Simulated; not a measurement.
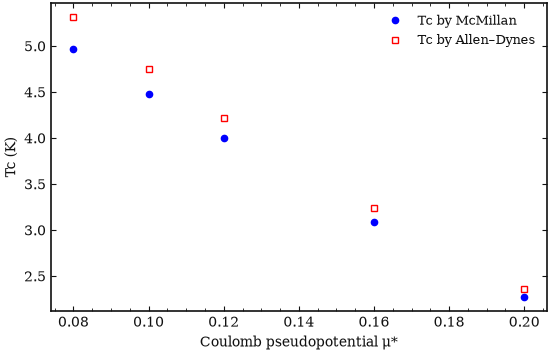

The figure shows the Tc by McMillan and Tc by Allen–Dynes against Coulomb pseudopotential μ* for BaSbPt, space group P-6m2 (No. 187).

Cell as given: a = 4.538 Å, b = 4.538 Å, c = 4.846 Å, α = 90.00°, β = 90.00°, γ = 120.00°; 3 atoms.

Method: plane-wave density functional theory, PAW datasets, Methfessel-Paxton smearing 0.2 eV: electron-phonon coupling from a displaced supercell and closed forms of the transition temperature against the Coulomb pseudopotential; spin fluctuations left out. Level: PBEsol, no spin polarisation.

- PAW set: soft_2
- wave cutoff: 420 eV
- k mesh: 8×8×8
- supercell: (2, 2, 2)
- fine mesh: 16×16×16

The points at Coulomb pseudopotential μ* 0.13 and 0.14 are left out of the plot. What values does the calculation give there?

| Coulomb pseudopotential μ* | Tc by McMillan (K) | Tc by Allen–Dynes (K) |
| --- | --- | --- |
| 0.13 | 3.77 | 3.97 |
| 0.14 | 3.54 | 3.72 |

Note: no spin-orbit coupling, which matters for these elements; not converged in the fine mesh; small supercell, couplings not converged in it.

Cost: the PBEsol phonon run behind this took 7 min of wall time on 8 threads of Arm Neoverse V1, with a peak memory of 7.4 GiB. Launch command: `dft run input.yaml --threads 8 --pin off --max-ram 15360MiB --backend cpu --events-out ev --progress --plain --runs-dir out`. The host was shared, and the program was a development build.
